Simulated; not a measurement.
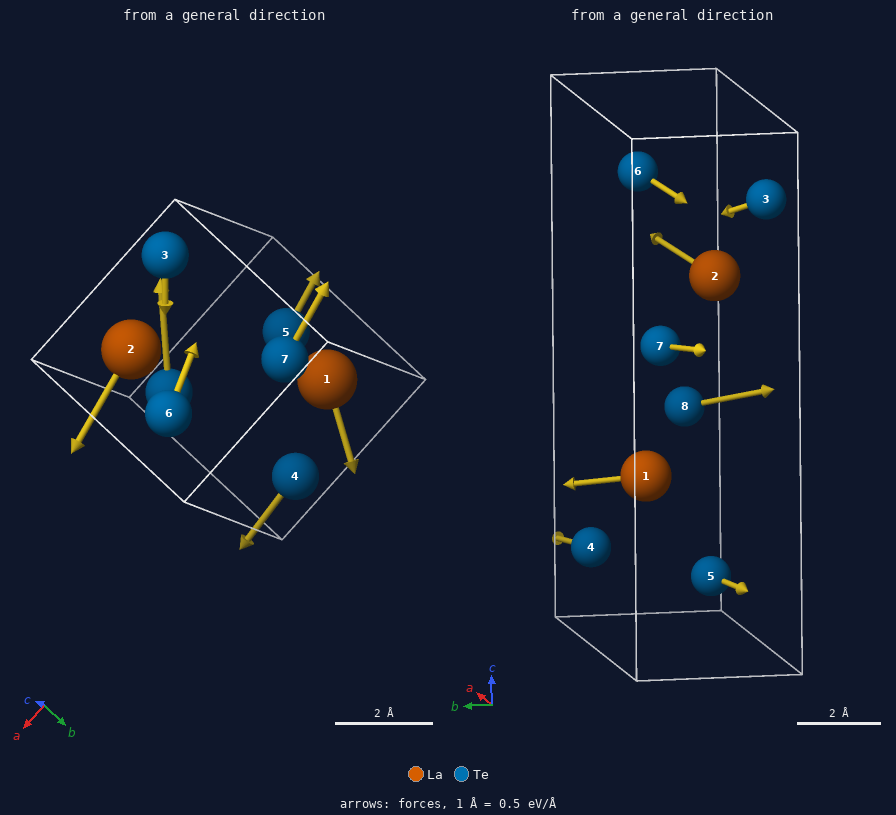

Spheres-only drawing of the structure, looking from two general directions. The cell (the run's own, in a reduced setting) is outlined; an atom on or near a face, edge or corner is repeated at each equivalent position. The arrows are the computed forces on the atoms.

System: LaTe$_{3}$. Computational set-up: DFT PBE, scalar-relativistic, plane waves, PAW, an energy cutoff of 420 eV, k-points about 0.24 Å⁻¹ apart, Gaussian smearing of 0.05 eV, no spin polarisation.

**Are the forces small enough to call this converged?**

No. The atoms still feel forces of up to about 0.99 eV/Å, far above a usual threshold of 0.01 to 0.03 eV/Å.

**On average, how strongly is each element pushed?**

Mean magnitudes: about La 0.85 eV/Å, Te 0.67 eV/Å.

The model was built from a structure listed in the Materials Project. The cell was then strained or its atoms displaced on purpose. The program was used for an electronic-structure calculation on it.

Run time: the PBE single point behind this (8 atoms in its input) took 47 s of wall time on 4 threads of AMD EPYC 7R43 (Zen 3), with a peak memory of 1.7 GiB. The host was shared, so the time is rough. The program was a development build.
